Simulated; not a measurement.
# Calculations on SrC₂

## 1. Relaxation

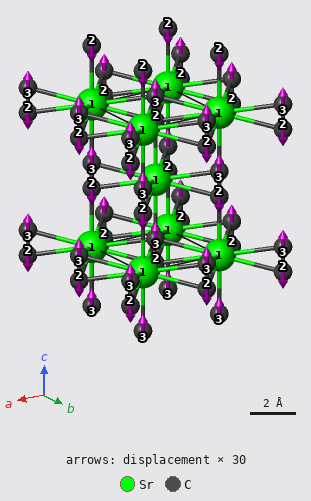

A relaxation of a crystal of SrC₂ (set up in I4/mmm) (coarse preliminary run). The starting structure is drawn; purple arrows show the displacements (the part carried along by the change of the cell is left out), 30 times their true length.

Style: ball-and-stick. Shown: the conventional cell (2 times the calculation's cell), from a free direction. Lengths and directions refer to the drawn axes.

Method: DFT r2SCAN, scalar-relativistic, plane waves, PAW.

Input
```yaml
crystal:
  lattice:
    - [-2.05715, 2.05715, 3.383]
    - [2.05715, -2.05715, 3.383]
    - [2.05715, 2.05715, -3.383]
  atoms:
    - { symbol: Sr, position: [0.0, 0.0, 0.0] }
    - { symbol: C, position: [0.412, 0.412, 0.0] }
    - { symbol: C, position: [0.588, 0.588, 0.0] }
basis:
  ecutwfc: 500
kpoints:
  mp_grid: { grid: [6, 6, 6] }
hamiltonian:
  xc: r2scan
scf:
  occupations: { method: gaussian, width: 0.1 }
output:
  forces: true
  stress: true
  eigenvalues: true
relax:
  adjacent_minimum: "off"
  f_tol: 0.05
  max_steps: 80
  cell: { stress_tol: 0.5 }
```

Run as
```bash
dft run input.yaml --threads 1 --pin off --max-ram 2560MiB --backend cpu --events-out ev --progress --plain --runs-dir out
```

### What did the optimiser do to the structure, and how much energy did it gain?

Over 3 accepted moves (4 points after the start) the energy falls by 57.8 meV per atom. Largest force component: 5.9 eV/Å at the start, 0.013 eV/Å at the end. Pressure: 5.96 GPa at the start and −0.05 GPa at the end. At 1 point the geometry stayed and the basis and grid were re-selected for the new cell (energy shift of less than 0.05 meV per atom at most each time). The largest moves relative to the cell, 0.027 Å, are those of C2 and C3. C2 goes along −c. Sr stays in place. The drawn cell changes at constant volume: a = b 4.114 → 4.102 Å (−0.3 %), c 6.766 → 6.810 Å (+0.7 %). Among the contacts that change: C2–C3 1.191 → 1.253 Å, Sr1–C2 2.788 → 2.779 Å. The space group stays I4/mmm (No. 139).

## 2. Relaxation

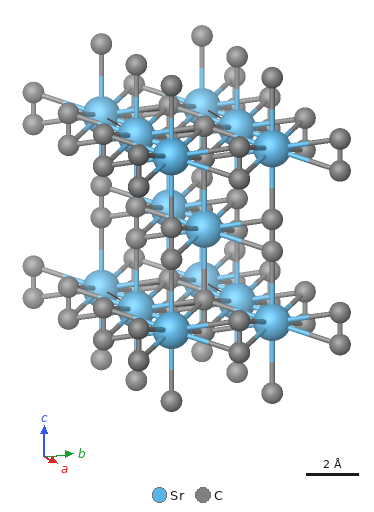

Crystalline SrC2 (set up in Immm), before the relaxation. The picture is a ball-and-stick view of the cell of the calculation, repeated 2 × 1 × 1 with one cell outlined, seen slightly off an axis.

Case: uniaxial strain along a of -4.0 %; b, c and atoms relaxed.

Method: DFT r2SCAN, scalar-relativistic, plane waves, PAW.

Input
```yaml
crystal:
  lattice:
    - [3.9368792134, 0.0, 0.0]
    - [0.0, 4.1419250057, 0.0]
    - [0.0, 0.0, 6.8736091605]
  atoms:
    - { symbol: Sr, position: [0.0, 0.0, 0.0] }
    - { symbol: Sr, position: [0.5, 0.5, 0.5] }
    - { symbol: C, position: [0.0, 0.0, 0.4080693904] }
    - { symbol: C, position: [0.5, 0.5, 0.0919306096] }
    - { symbol: C, position: [0.5, 0.5, 0.9080693904] }
    - { symbol: C, position: [0.0, 0.0, 0.5919306096] }
basis:
  ecutwfc: 500
kpoints:
  mp_grid: { grid: [8, 8, 4] }
hamiltonian:
  xc: r2scan
scf:
  occupations: { method: gaussian, width: 0.02 }
output:
  forces: true
  stress: true
  eigenvalues: true
relax:
  adjacent_minimum: "off"
  f_tol: 0.008
  max_steps: 40
  cell: { stress_tol: 0.015, fix: [a, angles] }
```

Run as
```bash
dft run input.yaml --threads 1 --pin off --max-ram 2560MiB --backend cpu --events-out ev --progress --plain --runs-dir out
```

Where does the relaxation end?

Answer. The energy falls by 13.4 meV per cell of the calculation in 5 accepted moves (7 points after the start). The largest force component goes from 0.83 to under 0.0001 eV/Å. Pressure: −0.11 GPa at the start and 1.10 GPa at the end. The line search rejected the trial step at point 4 of the run, counted from 0. The SCF was repeated once at an unchanged geometry on a basis and grid sized afresh for the cell, which shifted the energy by 0.1 meV per cell of the calculation at most. No atom moves by more than 0.005 Å relative to the cell. Cell: a unchanged at 3.937 Å, b 4.142 → 4.161 Å (+0.5 %), c 6.874 → 6.818 Å (−0.8 %). Volume −0.4 %. Among the contacts that change: Sr1–C3 2.805 → 2.783 Å, C3–C6 1.264 → 1.252 Å, Sr1–C4 2.926 → 2.932 Å. The run took 3.7 min on 1 thread of Arm Neoverse V1, with other jobs on the host, peak memory 0.73 GiB.

History of the run:

```
step  E − E(0), meV/atom  largest force component, eV/Å  pressure, GPa  volume, Å³/atom                      note
   0                0.00                         0.8327          -0.11           18.680                          
   1               -0.99                         0.2118           1.47           18.492                          
   2               -2.22                         0.0005           0.95           18.661                          
   3               -2.25                         0.0087           1.10           18.608                          
   4               -2.23                         0.1100           1.22           18.612                  rejected
   5               -2.25                         0.0000           1.10           18.611                          
   6               -2.25                         0.0000           1.10           18.614                          
   7               -2.24                         0.0000           1.10           18.614  same geometry, new basis
```

## 3. Series

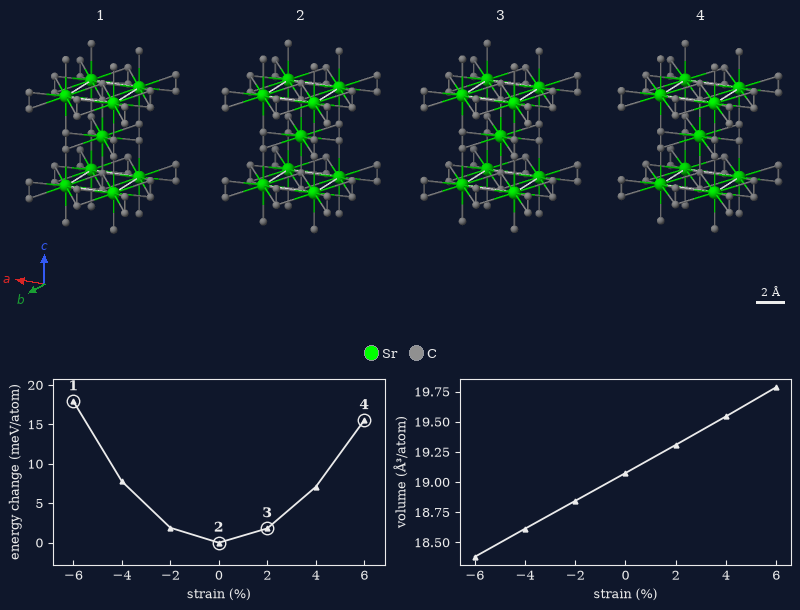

Members of a series of calculations on crystalline SrC$_{2}$ (set up in I4/mmm), marked on the first curve. Style: ball-and-stick. Shown: the cell of the calculation, from a free direction.

The calculation used an electronic-structure code, DFT r2SCAN, scalar-relativistic, plane waves, PAW. Settings: plane-wave cutoff 500 eV; k-point mesh 8 × 8 × 4; occupations gaussian; smearing width 0.02 eV; no spin polarisation.

Describe the series.

Answer. Uniaxial strain along a; b, c and atoms relaxed. 1 (strain −6.0 %): energy change 17.9 meV/atom, volume 18.38 Å³ per atom. 2 (strain 0.0 %): energy change 0.0 meV/atom, volume 19.08 Å³ per atom. 3 (strain 2.0 %): energy change 1.8 meV/atom, volume 19.31 Å³ per atom. 4 (strain 6.0 %): energy change 15.5 meV/atom, volume 19.79 Å³ per atom. The rest compares 1 with 4. The drawn cell changes as follows: a 3.855 → 4.347 Å (+12.8 %), b 4.195 → 4.031 Å (−3.9 %), c 6.821 → 6.775 Å (−0.7 %); the volume changes by +7.6 %. Near-neighbour distances before and after: C–Sr 2.916 → 3.030 Å, C–Sr 2.784 → 2.761 Å.
